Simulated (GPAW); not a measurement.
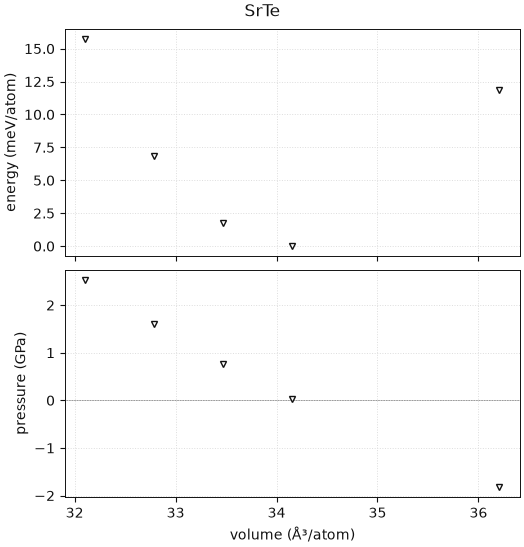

The picture above shows the energy and pressure against volume for SrTe, space group Pm-3m (No. 221).

Cell as given: a = 4.088 Å, b = 4.088 Å, c = 4.088 Å, α = 90.00°, β = 90.00°, γ = 90.00°; 2 atoms.

Computed with GPAW 26.7.0: PAW DFT in plane waves, on a grid or in atomic orbitals, no spin polarisation; energies at scaled volumes of the given cell, shape and fractions fixed, counted from the fit's minimum, third-order Birch-Murnaghan fit. Level: PBE.

```
         setting                                 value
          k mesh                                 7×7×7
     occupations                           Fermi–Dirac
  smearing width                               0.05 eV
      potentials  GPAW PAW data sets (gpaw data 1.2.1)
     wave cutoff                                600 eV
program settings                              basis pw
```

The points at volume 34.84 Å³/atom and 35.52 Å³/atom are left out of the plot. What values does the calculation give there?

```tsv
volume (Å³/atom)	energy (meV/atom)	pressure (GPa)
34.84	1.30	-0.66
35.52	5.34	-1.27
```

The PBE equation of state behind this (2 atoms in its input) took 67 s on one thread of Arm Neoverse V2. The host was shared with other jobs, which can slow a run.
